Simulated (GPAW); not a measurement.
# Si2Ni (Fm-3m) in GPAW: convergence with k mesh

Aim: find how far k mesh must go before the results for Si2Ni settle, at PBE. This setting moves, with any that are tied to it; all else stays.

Everything below comes from runs of GPAW 26.7.0. Logs are shortened: lines on timing, memory, paths and dates and some standing lists are left out, and cuts for length are marked. The log counts tension as positive stress, the text compression.

### 1 Starting point

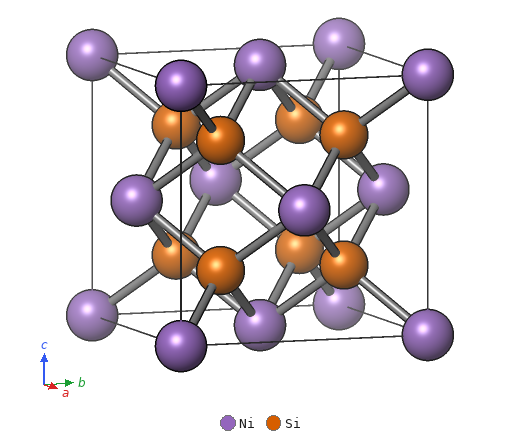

The structure, seen slightly off an axis (nickel purple, silicon orange).

### 2 With k mesh 3 × 3 × 3

The input, run.py:

```python
import numpy as np
from ase import Atoms
from ase.dft.bandgap import bandgap
from ase.io import write
from ase.units import GPa
from gpaw import GPAW, PW
from gpaw.hyperfine import hyperfine_parameters

atoms = Atoms(['Ni', 'Si', 'Si'],
              cell=[[0.0, 2.703, 2.703],
                    [2.703, 0.0, 2.703],
                    [2.703, 2.703, 0.0]],
              scaled_positions=[[0.0, 0.0, 0.0],
                                [0.75, 0.75, 0.75],
                                [0.25, 0.25, 0.25]],
              pbc=True)
atoms.set_initial_magnetic_moments([1.0, 0.0, 0.0])

calc = GPAW(mode=PW(450),
            xc='PBE',
            kpts={'size': (3, 3, 3), 'gamma': True},
            occupations={'name': 'fermi-dirac', 'width': 0.05},
            nbands=24,
            convergence={'density': 1e-05, 'energy': 1e-05},
            maxiter=150,
            txt='gpaw.txt')
atoms.calc = calc
energy = atoms.get_potential_energy()
forces = atoms.get_forces()
stress = atoms.get_stress()
calc.write('gs.gpw')
write('result.traj', atoms)
print(f'Energy: {energy:.6f} eV')
print('Forces (eV/A):')
print(forces.round(4))
print('Stress (GPa):', (stress / GPa).round(3))
print('Moments:', calc.get_magnetic_moments().round(3))
print('Fermi level:', round(calc.get_fermi_level(), 4), 'eV')
print(f'Gap: {bandgap(calc)[0]:.4f} eV, direct: {bandgap(calc, direct=True)[0]:.4f} eV')

mu_N = 3.15245125e-8  # eV/T
for core in (False, True):
    try:
        A = hyperfine_parameters(calc, exclude_core=not core)
    except AssertionError:
        print('The core levels were not found')
        break
    for a, A_vv in zip(atoms, A):
        iso = np.trace(A_vv) / 3
        dip = np.linalg.eigvalsh(A_vv - iso * np.eye(3))
        print('with core' if core else 'valence', a.symbol, f'contact field {iso / (2 * mu_N):.3f} T, dipolar',
              *(dip / (2 * mu_N)).round(3), 'T')
```

Potentials or basis: GPAW PAW data sets (gpaw-data 1.2.1), pw.

Run with:

```bash
OMP_NUM_THREADS=1 python run.py
```

gpaw.txt:

```text
__  _  _
 | _ |_)|_||  |
 |__||  | ||/\| - 26.7.0

Input parameters:
  mode=PW(ecut=450.00000000000006),
  convergence={'density': 1e-05, 'energy': 1e-05},
  kpts=MonkhorstPack(size=(3, 3, 3), gamma=True),
  maxiter=150,
  nbands=24,
  occupations=Occupations(name='fermi-dirac', width=0.05),
  xc=XC(name='PBE')

Diagonalizing LCAO Hamiltonian
Converting LCAO to pw mode

                    Si

           Si

       Ni

Atoms  # Å, Bohr magnetons
|   | symbol |        x |        y |        z |    initial magnetic moments |
|---|--------|----------|----------|----------|-----------------------------|
| 0 |     Ni | 0.000000 | 0.000000 | 0.000000 | ( 0.0000,  0.0000,  1.0000) |
| 1 |     Si | 4.054500 | 4.054500 | 4.054500 | ( 0.0000,  0.0000,  0.0000) |
| 2 |     Si | 1.351500 | 1.351500 | 1.351500 | ( 0.0000,  0.0000,  0.0000) |

Unit cell  # Å
| periodic |        x |        y |        z |  lengths |    angles |
|----------|----------|----------|----------|----------|-----------|
|      yes | 0.000000 | 2.703000 | 2.703000 | 3.822619 | 60.000000 |
|      yes | 2.703000 | 0.000000 | 2.703000 | 3.822619 | 60.000000 |
|      yes | 2.703000 | 2.703000 | 0.000000 | 3.822619 | 60.000000 |

Number of symmetries: 48
Symmetry operations  # r_c * U_cc + t_c -> r_c
|    | kind |            matrix            |
|----|------|------------------------------|
|  0 |  σ   |  1, 0, 0,  1, 0,-1,  1,-1, 0 |
|  1 |  C2  |  1, 0, 0,  1,-1, 0,  1, 0,-1 |
|  2 |  E   |  1, 0, 0,  0, 1, 0,  0, 0, 1 |
|  3 |  σ   |  1, 0, 0,  0, 0, 1,  0, 1, 0 |
|  4 |  C4  |  1, 0,-1,  1, 0, 0,  1,-1, 0 |
|  5 |  S6  |  1, 0,-1,  1,-1, 0,  1, 0, 0 |
|  6 |  σ   |  1, 0,-1,  0, 1,-1,  0, 0,-1 |
|  7 |  C3  |  1, 0,-1,  0, 0,-1,  0, 1,-1 |
|  8 |  S6  |  1,-1, 0,  1, 0, 0,  1, 0,-1 |
|  9 |  C4  |  1,-1, 0,  1, 0,-1,  1, 0, 0 |
| 10 |  C3  |  1,-1, 0,  0,-1, 1,  0,-1, 0 |
| 11 |  σ   |  1,-1, 0,  0,-1, 0,  0,-1, 1 |
| 12 |  σ   |  0, 1, 0,  1, 0, 0,  0, 0, 1 |
| 13 |  C4  |  0, 1, 0,  0, 1,-1, -1, 1, 0 |
| 14 |  C3  |  0, 1, 0,  0, 0, 1,  1, 0, 0 |
| 15 |  S6  |  0, 1, 0, -1, 1, 0,  0, 1,-1 |
| 16 |  C2  |  0, 1,-1,  1, 0,-1,  0, 0,-1 |
| 17 |  σ   |  0, 1,-1,  0, 1, 0, -1, 1, 0 |
| 18 |  S4  |  0, 1,-1,  0, 0,-1,  1, 0,-1 |
| 19 |  C4  |  0, 1,-1, -1, 1, 0,  0, 1, 0 |
| 20 |  C3  |  0, 0, 1,  1, 0, 0,  0, 1, 0 |
| 21 |  σ   |  0, 0, 1,  0, 1, 0,  1, 0, 0 |
| 22 |  S6  |  0, 0, 1,  0,-1, 1, -1, 0, 1 |
| 23 |  C4  |  0, 0, 1, -1, 0, 1,  0,-1, 1 |
| 24 |  S4  |  0, 0,-1,  1, 0,-1,  0, 1,-1 |
| 25 |  C3  |  0, 0,-1,  0, 1,-1,  1, 0,-1 |
| 26 |  C2  |  0, 0,-1,  0,-1, 0, -1, 0, 0 |
| 27 |  S6  |  0, 0,-1, -1, 0, 0,  0,-1, 0 |
| 28 |  S4  |  0,-1, 1,  1,-1, 0,  0,-1, 0 |
| 29 |  C4  |  0,-1, 1,  0, 0, 1, -1, 0, 1 |
| 30 |  C2  |  0,-1, 1,  0,-1, 0,  1,-1, 0 |
| 31 |  σ   |  0,-1, 1, -1, 0, 1,  0, 0, 1 |
| 32 |  C3  |  0,-1, 0,  1,-1, 0,  0,-1, 1 |
| 33 |  S6  |  0,-1, 0,  0, 0,-1, -1, 0, 0 |
| 34 |  S4  |  0,-1, 0,  0,-1, 1,  1,-1, 0 |
| 35 |  C2  |  0,-1, 0, -1, 0, 0,  0, 0,-1 |
| 36 |  C2  | -1, 1, 0,  0, 1, 0,  0, 1,-1 |
| 37 |  S6  | -1, 1, 0,  0, 1,-1,  0, 1, 0 |
| 38 |  S4  | -1, 1, 0, -1, 0, 1, -1, 0, 0 |
| 39 |  C3  | -1, 1, 0, -1, 0, 0, -1, 0, 1 |
| 40 |  S6  | -1, 0, 1,  0, 0, 1,  0,-1, 1 |
| 41 |  C2  | -1, 0, 1,  0,-1, 1,  0, 0, 1 |
| 42 |  C3  | -1, 0, 1, -1, 1, 0, -1, 0, 0 |
| 43 |  S4  | -1, 0, 1, -1, 0, 0, -1, 1, 0 |
[... 86 lines left out ...]
    |   3p |  2.000 |      -4.081 |    1.058 |
    |    s |        |      16.399 |    1.058 |
    |    p |        |      23.130 |    1.058 |
    |    d |        |       0.000 |    1.058 |

    Using partial waves for Si as LCAO basis

Reference energy: -57140.686948  # eV

eigensolver:
  PPCG
  Converge bands: occupied
  niter=2

density mixing:
  MSR1-Mixer
  Pratt-step length: 0.05
  Maximum mixing coefficient: 0.75
  Old densities: 10
  SVD Regularization: 0.005
  Good broyden scale: 1.0
  Trust region scale: 1.0
  Backstep threshold: 4.0
  History deletion threshold: 6.0
  Fourier metric: weight=20.0, sigma=0.015

occupation numbers:
  Fermi-Dirac:
    width: 0.0500  # eV

poisson solver:
  ecut: 3600.0000000000005  # eV

xc functional:
  name: PBE with 2 nearest neighbor stencil

convergence criteria:
- Maximum integral of absolute [dens]ity change: 1e-05 electrons / valence electron
- Maximum [total energy] change in last 3 cyles: 1e-05 eV / valence electron
- Maximum integral of absolute [eigenst]ate change: 4e-08 eV^2 / valence electron
maximum number of iterations: 150

SCF iterations
|iter     | |      energy | eigst |  dens |  magmom |
|---------|-|-------------|-------|-------|---------|
|iter:   1| |  -19.155420 | +0.49 |       |  +1.0015|
|iter:   2| |  -18.963381 | -2.00 | -0.94 |  +0.9621|
|iter:   3| |  -18.793881 | -2.54 | -0.99 |  +0.7497|
|iter:   4| |  -18.778597 | -2.68 | -1.18 |  +0.4446|
|iter:   5| |  -18.805624 | -2.95 | -1.59 |  +0.2756|
|iter:   6| |  -18.810825 | -3.90 | -1.99 |  +0.1752|
|iter:   7| |  -18.810817 | -5.22 | -2.49 |  +0.1620|
|iter:   8| |  -18.810309 | -4.93 | -2.72 |  +0.1356|
|iter:   9| |  -18.809954 | -5.73 | -3.05 |  +0.1170|
|iter:  10| |  -18.809613 | -5.80 | -3.25 |  +0.0955|
|iter:  11| |  -18.809500 | -6.76 | -3.66 |  +0.0875|
|iter:  12| |  -18.809314 | -6.35 | -3.88 |  +0.0747|
|iter:  13| |  -18.809235 | -7.01 | -4.30 |  +0.0692|
|iter:  14| |  -18.809177c| -7.28 | -4.53 |  +0.0650|
|iter:  15| |  -18.809126c| -7.34 | -4.80 |  +0.0610|
|iter:  16| |  -18.809109c| -8.28c| -5.38c|  +0.0597|

Converged in 16 steps
Energy contributions relative to reference atoms: (reference = -57140.686948)

Energy contributions:
  Kinetic:          12.057055
  Coulomb:          -7.003965
  Zero:              0.055099
  External:          0.000000
  Xc:              -23.909254
  Entropy:          -0.016088
  Spinorbit:         0.000000
  ----------------------------
  Free energy:     -18.817153
  Extrapolated:    -18.809109

dipole moment: (-11.250237, -11.250237, -11.250237)  # |e|*Ang

Total magnetic moment: (0.000000, 0.000000, 0.059671)

Local magnetic moments
|        x |        y |        z |
|----------|----------|----------|
| 0.000000 | 0.000000 | 0.045413 |  # Ni   0
| 0.000000 | 0.000000 | 0.006808 |  # Si   1
| 0.000000 | 0.000000 | 0.006808 |  # Si   2

Fermi level: 9.196
Eigenvalues  # (at kpt = [0.000, 0.000, 0.000])
| band index |      eig [eV] | occ [0-1] |      eig [eV] | occ [0-1] |
|------------|---------------|-----------|---------------|-----------|
|          0 |       -55.653 |     1.000 |       -55.594 |     1.000 |
|          1 |       -55.653 |     1.000 |       -55.594 |     1.000 |
|          2 |       -55.653 |     1.000 |       -55.594 |     1.000 |
|          3 |        -4.182 |     1.000 |        -4.175 |     1.000 |
|          4 |         4.352 |     1.000 |         4.390 |     1.000 |
|          5 |         4.352 |     1.000 |         4.390 |     1.000 |
[... 9 lines left out ...]
|         15 |        11.929 |     0.000 |        11.928 |     0.000 |
|         16 |        14.419 |     0.000 |        14.432 |     0.000 |
|        ... |               |           |               |           |
|         23 |        30.668 |     0.000 |        30.685 |     0.000 |

No gap
No difference between direct/indirect transitions

Forces  # eV/Ang
|        x |        y |        z |
|----------|----------|----------|
|  0.00000 | -0.00000 | -0.00000 |  # Ni   0
| -0.00000 |  0.00000 |  0.00000 |  # Si   1
| -0.00000 |  0.00000 |  0.00000 |  # Si   2

Stress tensor  # eV/Ang^3
|         x |         y |         z |
|-----------|-----------|-----------|
| -0.012701 |  0.000000 | -0.000000 |
|  0.000000 | -0.012701 |  0.000000 |
| -0.000000 |  0.000000 | -0.012701 |

# Writing to gs.gpw (mode='')
```

stdout:

```text
Energy: -18.809109 eV
Forces (eV/A):
[[ 0. -0. -0.]
 [-0.  0.  0.]
 [-0.  0.  0.]]
Stress (GPa): [-2.035 -2.035 -2.035  0.    -0.     0.   ]
Moments: [0.045 0.007 0.007]
Fermi level: 9.1956 eV
Gap: 0.0000 eV, direct: 0.0000 eV
valence Ni contact field -0.339 T, dipolar -0.0 0.0 0.0 T
valence Si contact field 4.247 T, dipolar -0.0 -0.0 0.0 T
valence Si contact field 4.247 T, dipolar -0.0 -0.0 0.0 T
with core Ni contact field -0.854 T, dipolar -0.0 0.0 0.0 T
with core Si contact field 4.307 T, dipolar -0.0 0.0 0.0 T
with core Si contact field 4.307 T, dipolar -0.0 -0.0 0.0 T
```

It took 7.9 s on 1 thread of Arm Neoverse V2, shared host; peak memory 0.14 GiB.

Results:

- Free energy: -18.8172 eV
- Pressure: 2.0 GPa
- Band gap on the k mesh: none (metal or under the smearing width)
- Net moment: 0.06 μB per cell
- Site moments: Ni +0.05; Si +0.01 μB

### 3 With k mesh 4 × 4 × 4

Edit run.py of step 2 so:

```diff
@@ -20,3 +20,3 @@
             xc='PBE',
-            kpts={'size': (3, 3, 3), 'gamma': True},
+            kpts={'size': (4, 4, 4), 'gamma': True},
             occupations={'name': 'fermi-dirac', 'width': 0.05},
```

Potentials or basis: GPAW PAW data sets (gpaw-data 1.2.1), pw.

Run with:

```bash
OMP_NUM_THREADS=1 python run.py
```

Wall time 9.4 s (1 thread of Arm Neoverse V2, shared host); peak memory 0.14 GiB.

It converged, with:

```yaml
Free_energy: -18.9988 eV
Pressure: 5.2 GPa
Band_gap_on_the_k_mesh: none (metal or under the smearing width)
Net_moment: 0.00 μB per cell
```

### 4 With k mesh 5 × 5 × 5

Edit run.py of step 3 so:

```diff
@@ -20,3 +20,3 @@
             xc='PBE',
-            kpts={'size': (4, 4, 4), 'gamma': True},
+            kpts={'size': (5, 5, 5), 'gamma': True},
             occupations={'name': 'fermi-dirac', 'width': 0.05},
```

Run with:

```bash
OMP_NUM_THREADS=1 python run.py
```

It took 11 s on 1 thread of Arm Neoverse V2, shared host; peak memory 0.14 GiB.

It converged, with:

```
Free energy            : -19.0669 eV
Pressure               : 4.7 GPa
Band gap on the k mesh : none (metal or under the smearing width)
Net moment             : 0.00 μB per cell
```

### 5 With k mesh 7 × 7 × 7

Edit run.py of step 4 so:

```diff
@@ -20,3 +20,3 @@
             xc='PBE',
-            kpts={'size': (5, 5, 5), 'gamma': True},
+            kpts={'size': (7, 7, 7), 'gamma': True},
             occupations={'name': 'fermi-dirac', 'width': 0.05},
```

Run with:

```bash
OMP_NUM_THREADS=1 python run.py
```

Run time: 18 s. Hardware: 1 thread of Arm Neoverse V2, shared host; peak memory 0.15 GiB.

Results (log left out):

| Property | Result |
| --- | --- |
| Free energy | -19.1244 eV |
| Pressure | 4.0 GPa |
| Band gap on the k mesh | none (metal or under the smearing width) |
| Net moment | 0.00 μB per cell |

### 6 With k mesh 8 × 8 × 8

Edit run.py of step 5 so:

```diff
@@ -20,3 +20,3 @@
             xc='PBE',
-            kpts={'size': (7, 7, 7), 'gamma': True},
+            kpts={'size': (8, 8, 8), 'gamma': True},
             occupations={'name': 'fermi-dirac', 'width': 0.05},
```

Potentials or basis: GPAW PAW data sets (gpaw-data 1.2.1), pw.

Run with:

```bash
OMP_NUM_THREADS=1 python run.py
```

Wall time 24 s (1 thread of Arm Neoverse V2, shared host); peak memory 0.16 GiB.

Results (log left out):

| Property | Result |
| --- | --- |
| Free energy | -19.1076 eV |
| Pressure | 3.9 GPa |
| Band gap on the k mesh | none (metal or under the smearing width) |
| Net moment | 0.00 μB per cell |

### 7 With k mesh 9 × 9 × 9

Edit run.py of step 6 so:

```diff
@@ -20,3 +20,3 @@
             xc='PBE',
-            kpts={'size': (8, 8, 8), 'gamma': True},
+            kpts={'size': (9, 9, 9), 'gamma': True},
             occupations={'name': 'fermi-dirac', 'width': 0.05},
```

Run with:

```bash
OMP_NUM_THREADS=1 python run.py
```

It took 28 s on 1 thread of Arm Neoverse V2, shared host; peak memory 0.17 GiB.

The run converged. Its results:

```
Free energy            : -19.1081 eV
Pressure               : 4.7 GPa
Band gap on the k mesh : none (metal or under the smearing width)
Net moment             : 0.00 μB per cell
```

### 8 Result

| k mesh | energy less the tightest run, at zero smearing (meV/atom) | pressure (GPa) | largest site moment (μB) | SCF cycles | CPU time (s) | peak memory (GiB) |
| --- | --- | --- | --- | --- | --- | --- |
| 3 × 3 × 3 | 98.33 | 2.03 | 0.05 | 16 | 7.9 | 0.14 |
| 4 × 4 × 4 | 38.08 | 5.23 | 0.00 | 13 | 9.4 | 0.14 |
| 5 × 5 × 5 | 14.05 | 4.75 | 0.00 | 12 | 11 | 0.14 |
| 7 × 7 × 7 | -5.59 | 4.01 | 0.00 | 12 | 18 | 0.15 |
| 8 × 8 × 8 | 0.40 | 3.86 | 0.00 | 12 | 24 | 0.16 |
| 9 × 9 × 9 | 0.00 | 4.69 | 0.00 | 12 | 28 | 0.17 |

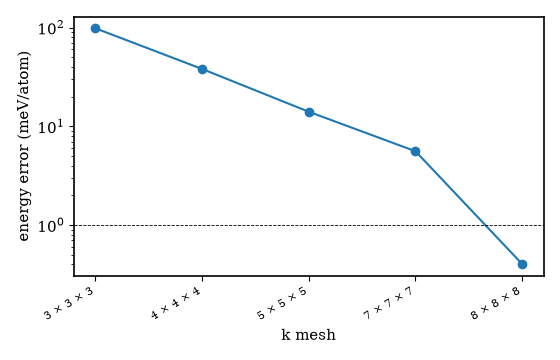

Size of the energy error against the tightest run, which is left out; errors under 0.01 meV/atom are drawn at 0.01, and the dashed line marks 1 meV/atom.

Against the tightest run, the energy stays within 1 meV/atom from 8 × 8 × 8 on; the largest site moment stays within 0.02 μB from 4 × 4 × 4 on. Not settled before the last step: the pressure (to 0.1 GPa). Meshes of other sizes hit other points, so gaps and Fermi surfaces needn't settle smoothly. The tightest run that finished is the yardstick and may itself not be fully converged.

Caveats: the cutoff is short for stress and forces, so pressures can be off by a GPa or more; the dipolar part lacks the spin inside other atoms' spheres; the stock nickel data set gives pressures a few GPa off other programs.
